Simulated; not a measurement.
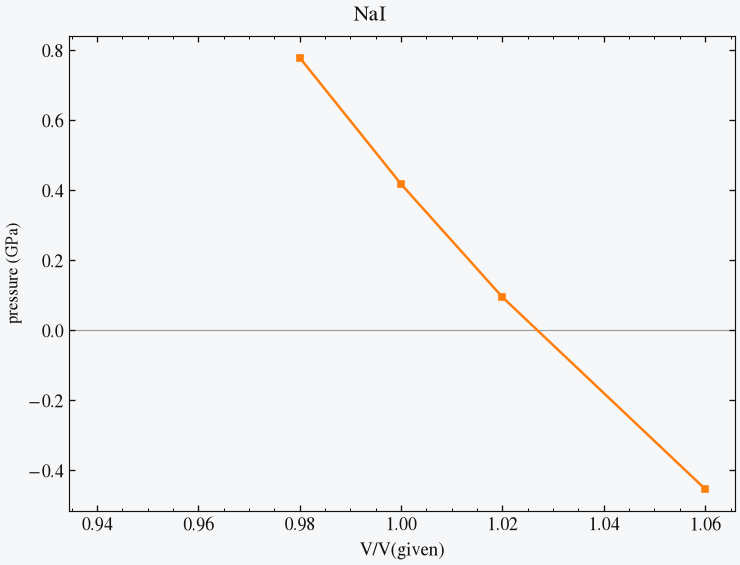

The plot gives the computed pressure against V/V(given) for NaI, space group Fm-3m (No. 225).

Cell as given: a = 4.577 Å, b = 4.577 Å, c = 4.577 Å, α = 60.00°, β = 60.00°, γ = 60.00°; 2 atoms.

Computed with an electronic-structure code: periodic Kohn-Sham DFT of a crystal at fixed atoms, scaled to the stated factor times the given cell; pressure positive in compression. Level: PBE.

```tsv
setting	value
method	frozen-core PAW
relativity	scalar
k mesh	8×8×8
occupations	Fermi–Dirac
smearing width	0.02 eV
wave cutoff	420 eV
PAW set	soft_2
```

V(given) is 33.90 Å³/atom.

The point at V/V(given) 0.941 is left out of the plot. What does the calculation give there?

```
V/V(given)  pressure (GPa)
     0.941           1.623
```

Note: no spin-orbit coupling on heavy atoms.

Timing: 5 timed runs behind this (inputs of 2 atoms) took 3 to 11 s of wall time each (median 3.3 s), on one thread (processor not recorded). The program was a development build.
